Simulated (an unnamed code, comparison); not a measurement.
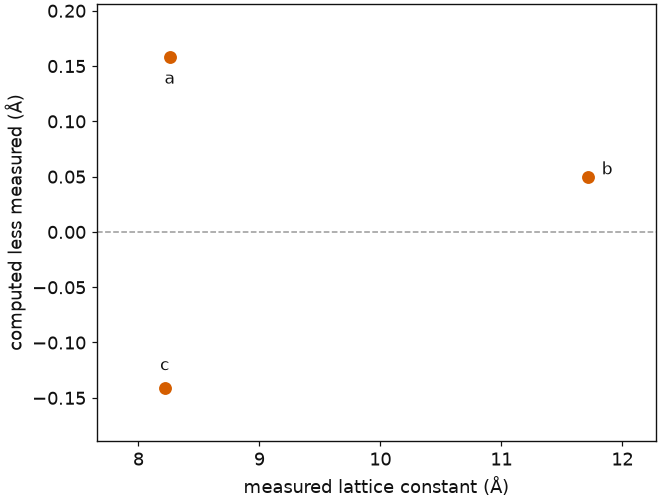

Computed with the unnamed code: density functional and related methods for the ideal system with static nuclei, beside a published experiment.

| setting | value |
| --- | --- |
| measurement temperature | 300 K |
| method | PBE+D3(BJ) |
| wave cutoff | 420 eV |
| k mesh | 4x4x4 |

**Figure.** Comparison of calculated and measured values of the lattice constant for CsPbBr₃ (orthorhombic perovskite), space group Pnma (No. 62). The deviations are plotted against the measured values.

The measurement: powder X-ray diffraction; powder.

The mean deviation, computed less measured, is 0.02 Å and the mean absolute deviation 0.12 Å. The values, computed (measured): a 8.41 (8.26); c 8.07 (8.22); b 11.77 (11.72).

Notes kept with the whole set of runs made for this paper; some concern runs or levels that aren't shown here:
- Cells, moduli and phonons were computed without spin-orbit coupling.

Run times: 5 of the runs behind this (unnamed code; inputs of 20 atoms) took 1.8 to 3.2 min of wall time each (median 2.5 min), on 8 threads of Intel Xeon 6975P-C (Granite Rapids) or Intel Xeon at 2.7 GHz. The hosts were shared, and the unnamed code was a development build.
